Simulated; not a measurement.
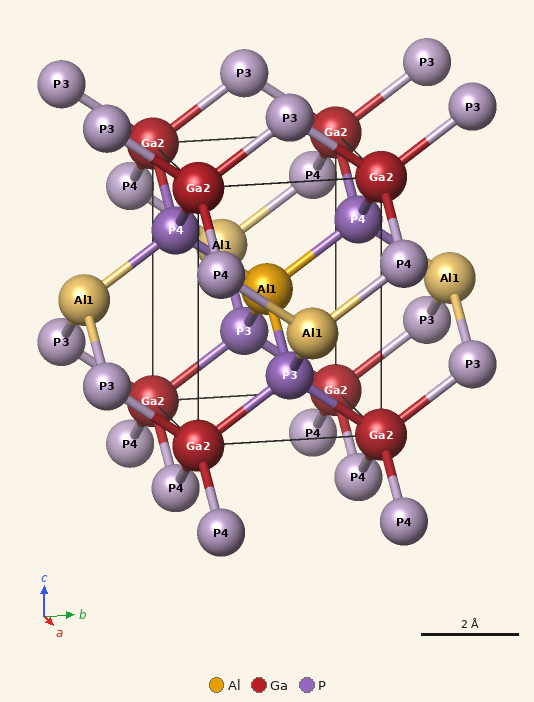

The structure as given in the input (ball-and-stick view of the cell of the calculation, seen slightly off an axis; neighbours outside the cell are drawn fainter; atoms are numbered from 1 in the order of the input). Near neighbours in the crystal (not all of them lie inside the picture): Al has 4 P at 2.38 Å; Ga has 4 P at 2.39 Å; P has 2 Al at 2.38 Å and 2 Ga at 2.39 Å.

**AlGaP₂: one change and its effect**

System: AlGaP₂ (P-4m2, 4 atoms in the cell).
Method of run 1: DFT, PBEsol, plane waves, PAW, no spin polarisation.

The structure derives from a Materials Project entry. The geometry comes from this level: PBE. Text and figures count atoms from 1; the logs count them from 0 in places.

**Input file, run 1**
```yaml
crystal:
  lattice:
    - [3.8977994832, 0.0, 0.0]
    - [0.0, 3.8977994832, 0.0]
    - [0.0, 0.0, 5.4974452412]
  atoms:
    - { symbol: Al, position: [0.5, 0.5, 0.5] }
    - { symbol: Ga, position: [0.0, 0.0, 0.0] }
    - { symbol: P, position: [0.0, 0.5, 0.2512016099] }
    - { symbol: P, position: [0.5, 0.0, 0.7487983901] }
kpoints:
  mp_grid: { grid: [6, 6, 4] }
hamiltonian:
  xc: pbesol
scf:
  occupations: { method: fermi_dirac, width: 0.02 }
relax:
  f_tol: 0.005
  cell: {}
```

Command:
```bash
dft run input.yaml --threads 2 --pin off --max-ram 2211MiB --backend cpu --events-out ev --progress --plain --runs-dir out
```

Hardware: 2 threads of Arm Neoverse N1, 16 GiB of memory available, shared host.

**Output, shortened to warnings, some set-up lines, iterations and results (run 1)**
```
Basis set: ecut = 420 eV, 1659 PW (Γ), exchange–correlation on 54×54×80 points (8 copies of the dense FFT grid, shifted against one another)
Symmetry: 8 space group operations
k-points: 30 of 144 (time reversal used)
Initial density: superposition of atomic densities (neutral atoms: chi_scale 0, normalization atom), corrected by the library's trained network
[...]
SCF iter   1: F=—  HF=-5749.759412 eV  |F-HF|=—  |Δ(HF+E_count)|=         —  Δρ=4.09e-3  dr2=2.35e-2  ethr=1.77e-3  ⟨swp⟩=7.6  Hψ=3318  notcnv=0
SCF iter   2: F=—  HF=-5749.750643 eV  |F-HF|=—  |Δ(HF+E_count)|=   8.77e-3  Δρ=1.30e-3  dr2=1.38e-3  ethr=9.05e-5  ⟨swp⟩=3.2  Hψ=1216  notcnv=0
SCF iter   3: F=—  HF=-5749.750530 eV  |F-HF|=—  |Δ(HF+E_count)|=   1.14e-4  Δρ=4.76e-4  dr2=2.40e-4  ethr=5.32e-6  ⟨swp⟩=2.0  Hψ=1009  notcnv=0
SCF iter   4: F=—  HF=-5749.750527 eV  |F-HF|=—  |Δ(HF+E_count)|=   2.85e-6  Δρ=2.36e-4  dr2=6.75e-5  ethr=9.25e-7  ⟨swp⟩=2.0  Hψ=904  notcnv=0
SCF iter   5: F=—  HF=-5749.750526 eV  |F-HF|=—  |Δ(HF+E_count)|=   1.33e-6  Δρ=6.42e-5  dr2=5.47e-6  ethr=2.59e-7  ⟨swp⟩=2.0  Hψ=861  notcnv=0
[... 21 lines ...]
SCF iter   4: F=—  HF=-5749.768130 eV  |F-HF|=—  |Δ(HF+E_count)|=   1.30e-8  Δρ=1.29e-6  dr2=3.40e-9  ethr=1.29e-10  ⟨swp⟩=2.0  Hψ=911  notcnv=0
SCF iter   5: F=—  HF=-5749.768130 eV  |F-HF|=—  |Δ(HF+E_count)|=  6.48e-10  Δρ=4.10e-7  dr2=8.88e-11  ethr=1.31e-11  ⟨swp⟩=2.1  Hψ=669  notcnv=0
SCF iter   6: F=-5749.768130 eV  HF=-5749.768130 eV  |F-HF|=1.64e-11  |Δ(HF+E_count)|=  4.18e-11  Δρ=1.25e-7  dr2=2.59e-11  ethr=1.00e-12  ⟨swp⟩=5.5  Hψ=1931  notcnv=0
SCF 4 converged in 6 iterations: F = -5749.768130 eV  dr2 = 2.59e-11
relax step   4: F+E_penalty+E_count = -5749.76812966 eV  Δ(F+E_penalty+E_count) = +4.419e-4 eV  max|allowed force component| = 1.092e-3 eV/Å  Δτ_max = 0.0000 Å  P = +0.024 …
basis re-selected at this cell: Δ(F+E_penalty+E_count) = +4.419e-4 eV, ΔP = -0.006 GPa vs the last step (what re-selecting the basis moved, of the pressure what is left beyond the Pulay correction that the steps carried, after the strain that the cell walked since its last selection, with what the …
SCF converged after 6 iterations
Free energy (F): -5749.768130 eV
Harris-Foulkes:  -5749.768130 eV  (|F-HF|=1.64e-11)
Internal energy: -5749.768130 eV  (E = F + TS)
E sigma→0 (E₀):  -5749.768130 eV
Fermi energy:    6.725242 eV
--- Per-component energies (eV) ---
  E_band       = -64.163131
  E_kinetic    = 279.787849
  E_local      = -2585.410234  (includes V_loc(G=0)·N_el)
  E_nonlocal   = 505.189528
  E_hartree    = 1187.972776
  E_xc         = -230.153750
  E_vxc        = -208.950966  (∫ρ·V_xc dr)
  E_paw        = -3512.978162  (= ΣΔE_a)
  E_vpaw       = -430.724758  (= ΣTr[D̂ρ^β])
  E_aug_tail   = -0.000107  (compensation charges beyond the density's cutoff)
  E_ewald      = -1395.150340
  E_core_change = 0.974309  (= ΣΔE_core)
  E_smearing   = -0.000000  (= −TS)
  E_closure    = 0.000000  (closes the sum)
  Σ components = -5749.768130   (vs F -5749.768130, Δ=0.00e0)
--- Forces (eV/Å), atoms counted from 1 ---
  atom   1  Al     0.00000000     0.00000000     0.00000000
  atom   2  Ga     0.00000000     0.00000000     0.00000000
  atom   3  P      0.00000000    -0.00000000    -0.00109192
  atom   4  P     -0.00000000    -0.00000000     0.00109192
  max |Σ_I F_I| component: 5.55e-17 eV/Å
--- Stress (GPa, compression-positive) ---
        0.027242      -0.000000       0.000000
       -0.000000       0.027242       0.000000
        0.000000       0.000000       0.018201
  P = ⅓ Tr σ = 0.0242 GPa (0.242 kbar)
--- Relaxed structure (3 steps of the walk, 3 accepted, 1 SCFs on fresh bases) ---
  F+E_penalty+E_count = -5749.76812966 eV   max|allowed force component| = 1.092e-3 eV/Å   (the final SCF, on the basis selected at the relaxed cell)
  cell:  # Å, volume = 81.1834 Å³
    - [3.8607849550912055, 1.0304128433096108e-33, -2.079191275729066e-18]
    - [1.0304128433096108e-33, 3.8607849550912055, 1.7173547388493512e-33]
    - [-2.9324854276283476e-18, 2.422152211069808e-33, 5.44648360974645]
  atoms:
    - { symbol: Al, position: [0.5000000000000001, 0.5000000000000001, 0.5] }
[...]
```

Run 2 used a changed input.

**The two runs side by side**

| quantity | run 1 | run 2 |
| --- | --- | --- |
| outcome | converged | converged |
| free energy per atom (eV) | −1437.4420 | −1462.8825 |
| pressure (GPa) | 0.02 | 0.01 |
| volume per atom (Å³) | 20.30 | 20.42 |
| largest force (eV/Å) | 0.001 | 0.001 |
| SCF iterations | 23 | 25 |
| irreducible k-points | 30 | 30 |
| wall time (shared host) | 15 s | 36 s |

Which change of the input explains these differences?

The change (lines with − go, lines with + come):
```diff
-  xc: pbesol
+  xc: r2scan
```

The total energies belong to different methods, so their difference says nothing on which is more stable or more accurate. The volume per atom goes from 20.30 to 20.42 Å³. The functional changes from PBEsol to r2SCAN. The SCF takes 25 iterations over all geometry steps against 23. The default cutoff goes from 420 to 500 eV with the change. On the same kind of shared host run 2 took about 2.5 times as long.

**Output, shortened to warnings, some set-up lines, iterations and results (run 2)**
```
Basis set: ecut = 500 eV, 2125 PW (Γ), exchange–correlation on 120×120×180 points (64 copies of the dense FFT grid, shifted against one another)
Symmetry: 8 space group operations
k-points: 30 of 144 (time reversal used)
Initial density: superposition of atomic densities (neutral atoms: chi_scale 0, normalization atom), corrected by the library's trained network
[...]
SCF iter   1: F=—  HF=-5851.482634 eV  |F-HF|=—  |Δ(HF+E_count)|=         —  Δρ=6.24e-3  dr2=2.10e-2  dr2_τ=1.86e-2  ethr=1.77e-3  ⟨swp⟩=7.0  Hψ=3180  notcnv=0
SCF iter   2: F=—  HF=-5851.520042 eV  |F-HF|=—  |Δ(HF+E_count)|=   3.74e-2  Δρ=2.20e-3  dr2=6.34e-3  dr2_τ=1.10e-4  ethr=8.07e-5  ⟨swp⟩=3.1  Hψ=1380  notcnv=0
SCF iter   3: F=—  HF=-5851.518175 eV  |F-HF|=—  |Δ(HF+E_count)|=   1.87e-3  Δρ=1.52e-3  dr2=1.16e-3  dr2_τ=1.55e-5  ethr=2.44e-5  ⟨swp⟩=2.3  Hψ=1030  notcnv=0
SCF iter   4: F=—  HF=-5851.518578 eV  |F-HF|=—  |Δ(HF+E_count)|=   4.03e-4  Δρ=5.47e-4  dr2=6.78e-4  dr2_τ=6.05e-6  ethr=4.44e-6  ⟨swp⟩=3.0  Hψ=1082  notcnv=0
SCF iter   5: F=—  HF=-5851.518386 eV  |F-HF|=—  |Δ(HF+E_count)|=   1.91e-4  Δρ=1.34e-4  dr2=1.97e-5  dr2_τ=1.21e-7  ethr=2.61e-6  ⟨swp⟩=2.0  Hψ=660  notcnv=0
[... 23 lines ...]
SCF iter   5: F=—  HF=-5851.529861 eV  |F-HF|=—  |Δ(HF+E_count)|=  1.27e-11  Δρ=3.29e-7  dr2=6.89e-11  dr2_τ=2.11e-12  ethr=1.79e-12  ⟨swp⟩=2.0  Hψ=911  notcnv=0
SCF iter   6: F=—  HF=-5851.529861 eV  |F-HF|=—  |Δ(HF+E_count)|=  5.82e-11  Δρ=1.29e-7  dr2=5.52e-11  dr2_τ=3.73e-13  ethr=1.00e-12  ⟨swp⟩=5.4  Hψ=1896  notcnv=0
SCF iter   7: F=-5851.529861 eV  HF=-5851.529861 eV  |F-HF|=9.09e-13  |Δ(HF+E_count)|=  1.55e-11  Δρ=4.13e-8  dr2=1.86e-12  dr2_τ=6.41e-14  ethr=1.00e-12  ⟨swp⟩=4.0  Hψ=1822  …
SCF 4 converged in 7 iterations: F = -5851.529861 eV  dr2 = 1.86e-12
relax step   4: F+E_penalty+E_count = -5851.52986065 eV  Δ(F+E_penalty+E_count) = +3.109e-4 eV  max|allowed force component| = 8.730e-4 eV/Å  Δτ_max = 0.0000 Å  P = +0.015 …
basis re-selected at this cell: Δ(F+E_penalty+E_count) = +3.109e-4 eV, ΔP = -0.002 GPa vs the last step (what re-selecting the basis moved, of the pressure what is left beyond the Pulay correction that the steps carried, after the strain that the cell walked since its last selection, with what the …
SCF converged after 7 iterations
Free energy (F): -5851.529861 eV
Harris-Foulkes:  -5851.529861 eV  (|F-HF|=9.09e-13)
Internal energy: -5851.529861 eV  (E = F + TS)
E sigma→0 (E₀):  -5851.529861 eV
Fermi energy:    6.777667 eV
--- Per-component energies (eV) ---
  E_band       = -74.663315
  E_kinetic    = 279.376046
  E_local      = -2588.846150  (includes V_loc(G=0)·N_el)
  E_nonlocal   = 504.012367
  E_hartree    = 1193.464294
  E_xc         = -216.541890
  E_vxc        = -221.339417  (∫ρ·V_xc dr)
  E_paw        = -3629.190672  (= ΣΔE_a)
  E_vpaw       = -444.868178  (= ΣTr[D̂ρ^β])
  E_aug_tail   = -0.000042  (compensation charges beyond the density's cutoff)
  E_vtau       = 10.073451  (kinetic-family band-sum trace: ∫τ·v_τ [+ j·A + Jᵃ·Aᵃ] dr)
  E_ewald      = -1392.908951
  E_core_change = -0.894862  (= ΣΔE_core)
  E_smearing   = -0.000000  (= −TS)
  E_closure    = 0.000000  (closes the sum)
  Σ components = -5851.529861   (vs F -5851.529861, Δ=0.00e0)
--- Forces (eV/Å), atoms counted from 1 ---
  atom   1  Al     0.00000000     0.00000000     0.00000000
  atom   2  Ga     0.00000000     0.00000000     0.00000000
  atom   3  P      0.00000000    -0.00000000    -0.00087300
  atom   4  P      0.00000000    -0.00000000     0.00087300
  max |Σ_I F_I| component: 2.78e-17 eV/Å
--- Stress (GPa, compression-positive) ---
        0.017603      -0.000000      -0.000000
       -0.000000       0.017603      -0.000000
       -0.000000      -0.000000       0.008895
  P = ⅓ Tr σ = 0.0147 GPa (0.147 kbar)
--- Relaxed structure (3 steps of the walk, 3 accepted, 1 SCFs on fresh bases) ---
  F+E_penalty+E_count = -5851.52986065 eV   max|allowed force component| = 8.730e-4 eV/Å   (the final SCF, on the basis selected at the relaxed cell)
  cell:  # Å, volume = 81.6654 Å³
[...]
```
